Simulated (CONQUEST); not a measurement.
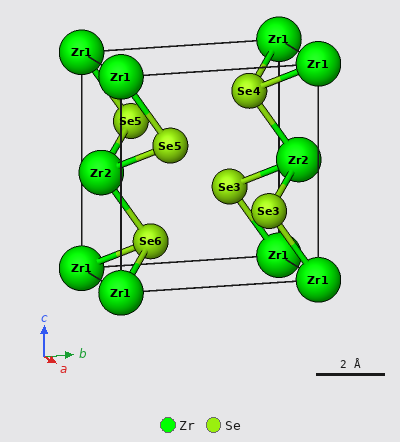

Fig. 1: The structure (ball-and-stick view of the cell of the calculation, seen slightly off an axis; atoms are numbered from 1 in the order of the input). An atom can appear more than once, as a periodic image. Near neighbours in the periodic cell (some may lie outside the picture): Zr has 6 Se at 2.67 Å; Se has 3 Zr at 2.67 Å.

Single-point calculation at one volume of an equation of state of ZrSe2

The run: single-point calculation at one volume of an equation of state of ZrSe2 (P-3m1, 6 atoms in the cell). Method and program: Kohn-Sham DFT of a periodic cell, PBEsol, PseudoDojo NC PBEsol, no spin polarisation (CONQUEST 1.3).

The structure derives from an entry of the Crystallography Open Database. It belongs to a series of runs on one base structure; here: volume scaled by 0.98.

What the program printed:
```
Simulation cell dimensions:     7.1290 a0 x    11.6227 a0 x    12.3478 a0

      Atomic coordinates (a0)
         Atom         X         Y         Z  Species
            1    0.0000    0.0000    0.0000        1
            2    3.5645    0.0000    6.1739        1
            3    0.0000    8.7170    4.1159        2
            4    3.5645    8.7170   10.2898        2
            5    0.0000    2.9057    8.2319        2
            6    3.5645    2.9057    2.0580        2

         Monkhorst-Pack mesh:   7 x   5 x   4 gamma-centred
        This calculation includes non-local pseudopotentials,
         with a maximum core radius of      8.21534024

    Job title: ZrSe2
    Job to be run: static calculation

    Ground state search:
      Support functions represented with PAO basis
      1:1 PAO to SF mapping
      Non-spin-polarised electrons
      Solving for the K matrix using diagonalisation
      Using Fermi-Dirac smearing

    Integration grid size:     36 x   60 x   64

    Integration grid spacing:  0.198 a0 x 0.194 a0 x 0.193 a0

    Number of species:  2
    --------------------------------------------------------
    |   #  mass (au)  Charge (e)  SF Rad (a0)  NSF  Label  |
    --------------------------------------------------------
    |   1     91.220      12.000        8.515   19  Zr     |
    |   2     78.960      16.000        6.733   18  Se     |
    --------------------------------------------------------
          SCF tolerance:                 0.00000100
          SCF iterations:               100

    LibXC version:  6. 2. 2
    Using the GGA functional Perdew, Burke & Ernzerhof SOL
    Using the GGA functional Perdew, Burke & Ernzerhof SOL

           radial cut-off to be used is taken to be max PAO cut-off radius for this species:    8.215340

           greatest ang. mom. for making density from PAOs:  2

           radial cut-off to be used is taken to be max PAO cut-off radius for this species:    6.366323

           greatest ang. mom. for making density from PAOs:  2
    Minimum blocs/proc is     2160. Maximum blocs/proc is     2160
    set_atom_dens: In set_atomic_density, electrons :      88.000000000000
 matrix_size & matrix_size_padH =          110         110

    Screened ion int: energy:    -441.843808005463 Ha

    new_SC_potl: Starting.  Tolerance:  0.10000E-05

    PulayMixSC: Starting Pulay mixing, A_up =  0.500 A_dn =  0.500
    PulayMixSC: Spin non-polarised calculation.
          Harris-Foulkes Energy            :      -585.879756283633014 Ha
          GroundState Energy (E-(1/2)TS)   :      -585.879756469311474 Ha
          Free Energy (E-TS)               :      -585.879756654989819 Ha
          DFT Total Energy                 :      -585.799398714626705 Ha
          Total number of electrons        :        87.999999999996376
    PulayMixSC: Pulay iteration     1 residual:              0.13642E-02
          Harris-Foulkes Energy            :      -585.869922290204954 Ha
          GroundState Energy (E-(1/2)TS)   :      -585.870207610934017 Ha
          Free Energy (E-TS)               :      -585.870492931662966 Ha
          DFT Total Energy                 :      -585.760680147705898 Ha
          Total number of electrons        :        88.000043648488415
    PulayMixSC: Pulay iteration     2 residual:              0.99093E-03
          Harris-Foulkes Energy            :      -585.858723957674101 Ha
          GroundState Energy (E-(1/2)TS)   :      -585.858727229508304 Ha
          Free Energy (E-TS)               :      -585.858730501342507 Ha
          DFT Total Energy                 :      -585.820135322002443 Ha
          Total number of electrons        :        88.000058139203006
    PulayMixSC: Pulay iteration     3 residual:              0.61009E-03
          Harris-Foulkes Energy            :      -585.850437845569786 Ha
          GroundState Energy (E-(1/2)TS)   :      -585.850503307564395 Ha
          Free Energy (E-TS)               :      -585.850568769559004 Ha
          DFT Total Energy                 :      -585.848188079429519 Ha
          Total number of electrons        :        88.000082446605589
    PulayMixSC: Pulay iteration     4 residual:              0.14556E-03
          Harris-Foulkes Energy            :      -585.850005184332076 Ha
          GroundState Energy (E-(1/2)TS)   :      -585.850051887511427 Ha
          Free Energy (E-TS)               :      -585.850098590690777 Ha
          DFT Total Energy                 :      -585.849988726557399 Ha
          Total number of electrons        :        88.000091032632312
    PulayMixSC: Pulay iteration     5 residual:              0.20692E-04
          Harris-Foulkes Energy            :      -585.850005662300759 Ha
          GroundState Energy (E-(1/2)TS)   :      -585.850049283973476 Ha
          Free Energy (E-TS)               :      -585.850092905646193 Ha
          DFT Total Energy                 :      -585.850004086302761 Ha
          Total number of electrons        :        88.000091639424141
    PulayMixSC: Pulay iteration     6 residual:              0.49757E-05
          Harris-Foulkes Energy            :      -585.850003263492454 Ha
          GroundState Energy (E-(1/2)TS)   :      -585.850047675680798 Ha
          Free Energy (E-TS)               :      -585.850092087869029 Ha
          DFT Total Energy                 :      -585.850003241313971 Ha
          Total number of electrons        :        88.000092031191770
    PulayMixSC: Pulay iteration     7 residual:              0.10765E-05
          Harris-Foulkes Energy            :      -585.850003765935071 Ha
          GroundState Energy (E-(1/2)TS)   :      -585.850048216077880 Ha
          Free Energy (E-TS)               :      -585.850092666220689 Ha
          DFT Total Energy                 :      -585.850003759760057 Ha
          Total number of electrons        :        88.000090977280294
    PulayMixSC: Pulay iteration     8 residual:              0.26921E-06
    PulayMixSC: Reached SCF tolerance of  0.26921E-06 after      8 iterations
      | Number of electrons      =        88.000091
      |* band energy as 2Tr[K.H] =      -113.082502114196089 Ha
      |  screened ion-ion energy =      -441.843808005462506 Ha
      |  Ha correction           =         0.572404024678456 Ha
      |  XC correction           =       -31.496093186436347 Ha
      | GS Energy as E-(1/2)TS   =      -585.850048216077880 Ha
      | Free Energy as E-TS      =      -585.850092666220689 Ha
      |* Harris-Foulkes energy   =      -585.850003765935071 Ha
      |* DFT total energy        =      -585.850003759760057 Ha
      |  estimated accuracy      =        -0.000000006175014 Ha

    force: Forces on atoms (Ha/a0)
    force:  Atom   X              Y              Z
    force:     1  -0.0000000000  -0.0000000000   0.0000000000
    force:     2   0.0000000000  -0.0000000000  -0.0000000000
    force:     3  -0.0000000000  -0.0096100374  -0.0000958499
    force:     4   0.0000000000  -0.0096100374  -0.0000958499
    force:     5  -0.0000000000   0.0096100374   0.0000958499
    force:     6   0.0000000000   0.0096100374   0.0000958499

    force: Maximum force :        0.00961004(Ha/a0) on atom         6 in y direction
    force: Force Residual:        0.00784695 Ha/a0
    force: Total stress:         -0.03506409     0.00000000     0.00000000 GPa
                             0.00000000    -2.28544105    -0.01342911
                             0.00000000    -0.01342911     0.09103989
    force: Average pressure:      0.74315509 GPa

    force: Finished force
    get_E_and_F: Change in energy during last step of electronic optimisation: -0.50244E-06

    BIBLIOGRAPHY: Please consider citing the following references in the conquest.bib file

    CONQUEST:         Bowler2002pt, Miyazaki2004, Nakata2020
    Basis:            Bowler2019
    DM:               Bowler:2006xr
    Pseudopotentials: Hamann2013, Bowler2019
    XC references from LibXC:
```

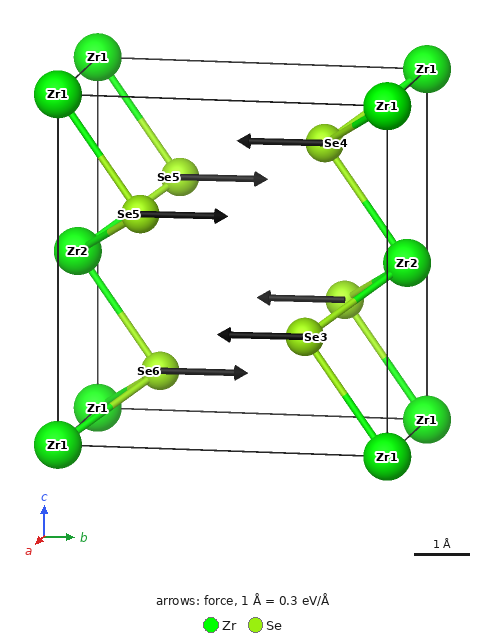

Fig. 2: Forces on the atoms as black arrows (ball-and-stick view of the cell of the calculation, seen slightly off an axis; atoms are numbered from 1 in the order of the input). The largest act on all 4 Se atoms (0.49 eV/Å). The geometry is not a stationary point of this energy.

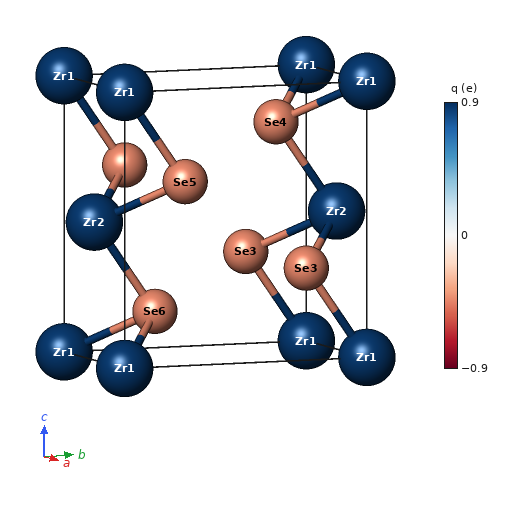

Fig. 3: Mulliken charges, as the colour of each atom (ball-and-stick view of the cell of the calculation, seen slightly off an axis; atoms are numbered from 1 in the order of the input; Mulliken charges depend strongly on the basis). By element: Zr +0.86 and Se −0.43 e.

The run was set up as follows.

Input file:
```
IO.Title ZrSe2
IO.Coordinates coords.dat
IO.FractionalAtomicCoords T
IO.Iprint 2
IO.Iprint_init 1
General.NumberOfSpecies 2
General.PseudopotentialType hamann
AtomMove.TypeOfRun static
AtomMove.FullStress T
Grid.PointsAlongX 36
Grid.PointsAlongY 60
Grid.PointsAlongZ 64
DM.SolutionMethod diagon
Diag.MPMesh T
Diag.GammaCentred T
Diag.MPMeshX 7
Diag.MPMeshY 5
Diag.MPMeshZ 4
Diag.kT 0.00183747
minE.SCTolerance 1e-6
SC.MaxIters 100
IO.AtomChargeOutput T
%block ChemicalSpeciesLabel
1 91.220 Zr
2 78.960 Se
%endblock
```

Launch command:
```bash
OMP_NUM_THREADS=1 Conquest
```

Results in brief:

| quantity | value |
| --- | --- |
| outcome | converged |
| space group (tolerance 0.01 Å) | P-3m1 (164) |
| electrons treated | 88 |
| free energy | −15941.7932 eV |
| gap on the k-point mesh | 0.23 eV |
| pressure | 0.74 GPa |
| largest force (length of the vector) | 0.494 eV/Å |
| hardware | 1 thread of AMD EPYC (Zen 3), 32 GiB of memory available, shared host |
| wall time | 3.2 min |
| peak memory | 1 GiB |
